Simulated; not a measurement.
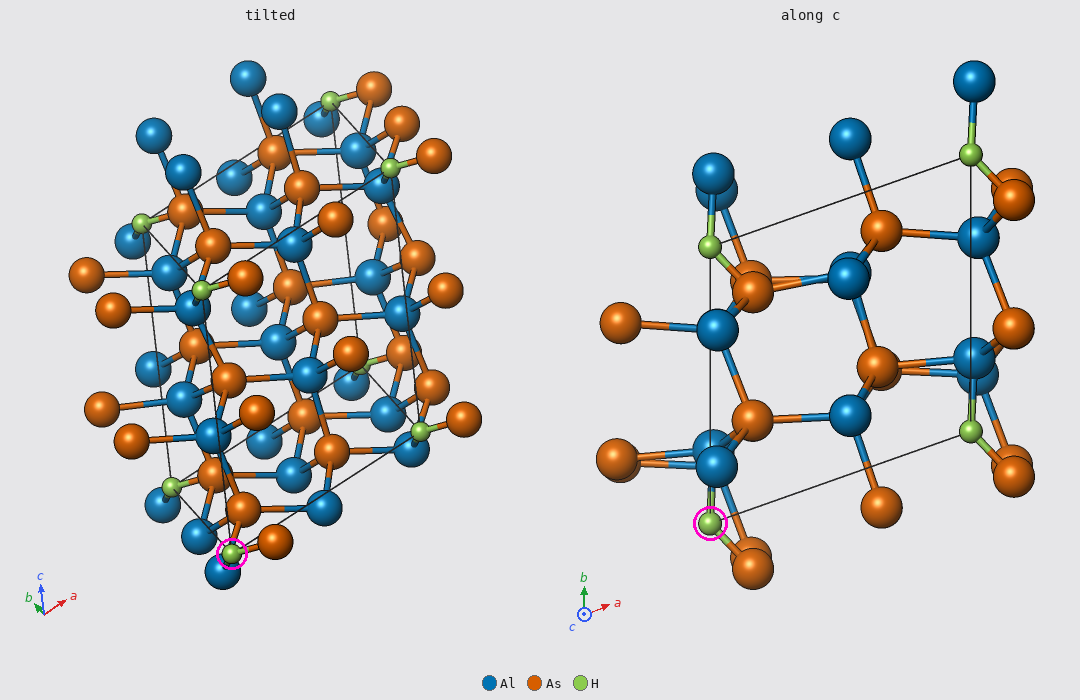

A ball-and-stick picture of a crystal structure, seen slightly off an axis and along the c axis. Lines trace the edges of the simulation cell. Bonds that leave the box are completed with the atoms at their other ends.

Contacts drawn as bonds: Al–As up to 3.06 Å, Al–H up to 2.08 Å, As–H up to 1.80 Å (cut-off distances).

The composition is Al$_{8}$As$_{8}$H.

> Describe the bonded network.

The bonds build a three-dimensional framework.

> What sits at the ringed site, and what is around it?

It is the only hydrogen atom in the cell, bonded to one Al and one As in a bent arrangement.

It goes back to a structure listed in the Materials Project, repeated into a supercell with a point defect put in. The cell was then strained or its atoms displaced on purpose. The atoms were relaxed in a fixed cell with DFT PBEsol, scalar-relativistic, plane waves, PAW.

Cost: a run of the PBEsol relaxation behind this (17 atoms in its input) needed 46 s of wall time on 4 threads of Intel Xeon Platinum 8581C (Emerald Rapids), with a peak memory of 1.2 GiB. The host was shared, so the time is rough. The program was a development build.
